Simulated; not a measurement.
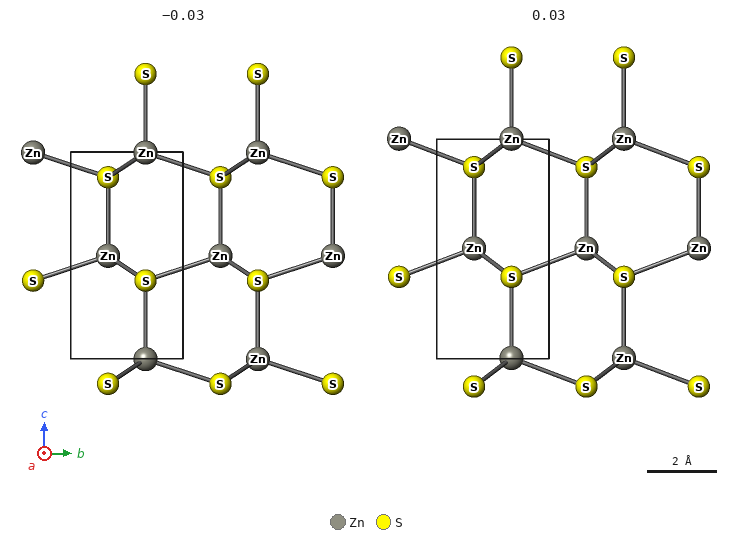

Solid ZnS (set up in P6_3mc), under strain along c alone (the other axes held, atoms relaxed), with energies (extrapolated to zero smearing) counted from the relaxed crystal, which is the row at zero. The picture shows the first and the last member. A ball-and-stick model of the cell of the calculation, repeated 1 × 2 × 1 with one cell outlined, seen along the a axis.

Computed with an electronic-structure code: DFT r2SCAN, scalar-relativistic, plane waves, PAW. (plane-wave cutoff 500 eV; k-point mesh 6 × 6 × 4; occupations gaussian; smearing width 0.02 eV; no spin polarisation; atoms relaxed in a fixed cell; force threshold 0.008 eV/Å)

| strain | energy (meV/atom) | a (Å) | c (Å) | band gap (eV) |
| --- | --- | --- | --- | --- |
| −0.03 | 8.61 | 3.807 | 6.057 | 2.94 |
| −0.02 | 3.78 | 3.807 | 6.120 | 2.92 |
| −0.01 | ? | ? | ? | ? |
| 0.0 | 0.00 | 3.807 | 6.245 | 2.78 |
| 0.01 | 0.92 | 3.807 | 6.307 | 2.70 |
| 0.02 | 3.63 | 3.807 | 6.370 | 2.62 |
| 0.03 | 8.06 | 3.807 | 6.432 | 2.53 |

> One row is withheld. What does the calculation give there?

A parabola through three neighbouring rows (−0.03, −0.02, 0.0) gives, with Lagrange weights, (−0.3333)(8.61) + (1.0000)(3.78) + (0.3333)(0.00) = 0.91 meV/atom. The calculation gives 0.93 meV/atom (a = 3.807 Å, c = 6.182 Å). The estimate is 0.02 meV/atom too low. For the gap a parabola through the rows −0.03, −0.02, 0.0 gives 2.87 eV, and the calculation 2.85 eV (semilocal gaps, lower than measured ones as a rule). From the first member to the last: S–Zn 2.303 → 2.379 Å, S–Zn 2.314 → 2.352 Å.

The whole series:

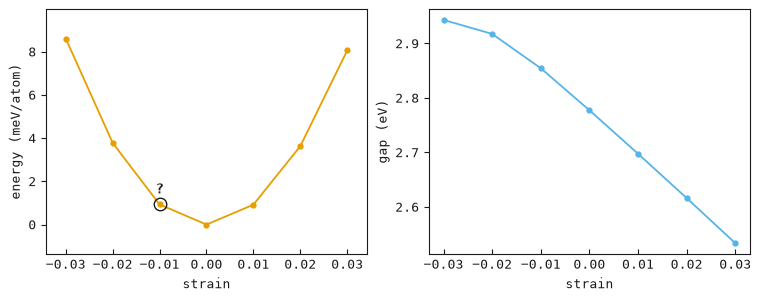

Wall times with 4 atoms in the input, where recorded: r2SCAN single point, 10 s; r2SCAN relaxation (6 runs), 32 to 37 s each. They ran on one thread of Arm Neoverse V1. Launch command: `dft run input.yaml --threads 1 --pin off --max-ram 2560MiB --backend cpu --events-out ev --progress --plain --runs-dir out`. The times give a sense of scale, and aren't a controlled comparison. The hosts were shared, so the times are rough. The program was a development build.
